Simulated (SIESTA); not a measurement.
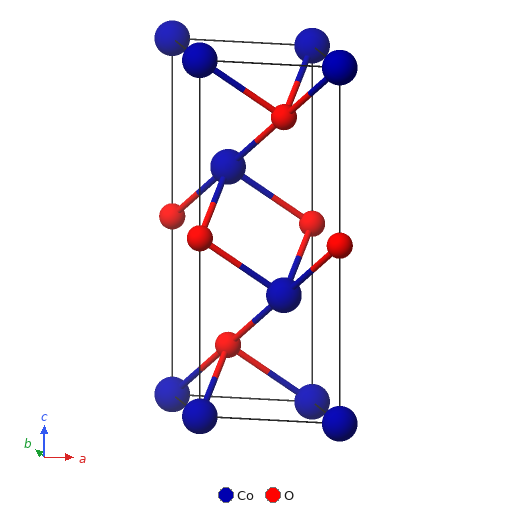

System: CoO, space group R-3m (No. 166). The picture shows the conventional cell.

Structure:
```
CELL_PARAMETERS angstrom
1.50547 0.86918 2.43993
-1.50547 0.86918 2.43993
0.00000 -1.73837 2.43993
ATOMIC_POSITIONS crystal
Co 0.00000 0.00000 0.00000
O 0.50000 0.50000 0.50000
```

How it was computed, with SIESTA 5.4.2: DFT in numerical atomic orbitals with pseudopotentials, collinear spins; energies at scaled volumes of the given cell, shape and fractions fixed, counted from the fit's minimum, third-order Birch-Murnaghan fit. Level: PBEsol, collinear spin.

```
         setting                                                                     value
          k mesh                                                                     8×8×8
     occupations                                                               Fermi–Dirac
  smearing width                                                                   0.05 eV
      potentials  PseudoDojo 0.4 standard, converted to PSML, two zetas on semicore shells
program settings                                             basis DZP, mesh cutoff 800 Ry
```

Describe the result: the energy and pressure against volume. The volume takes the values 9.00, 9.20, 9.39, 9.58, 9.77, 9.96, 10.15 Å³/atom.

A third-order Birch–Murnaghan fit gives V0 = 9.12 Å³/atom, B0 = 186 GPa and B′ = 3.1. The energy is 0.91 meV/atom at volume 9.00 Å³/atom and 58.46 meV/atom at 10.15 Å³/atom; the lowest computed point is at volume 9.20 Å³/atom (0.26 meV/atom), in a single well. The pressure falls from 2.86 GPa at volume 9.00 Å³/atom to −16.76 GPa at 10.15 Å³/atom, and changes sign near 9.13 Å³/atom.

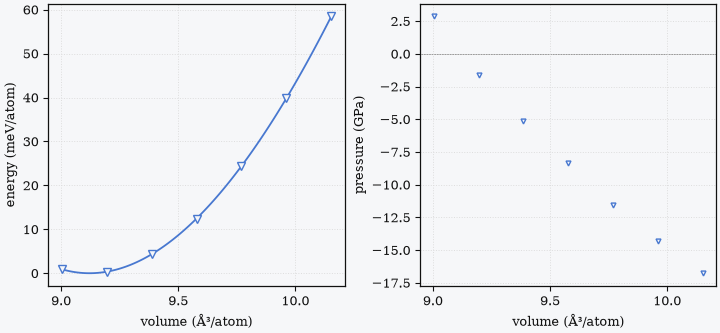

Caveats: mulliken charges mean little with such far-reaching orbitals; short basis over semicore shells; the atomic fractions, and in a volume scan the shape, are frozen while scaling, which makes layered, chain and framework solids too stiff.

The PBEsol equation of state behind this (2 atoms in its input) took 10 min of wall time on one thread of Arm Neoverse V1. The host was shared, so the time is rough.
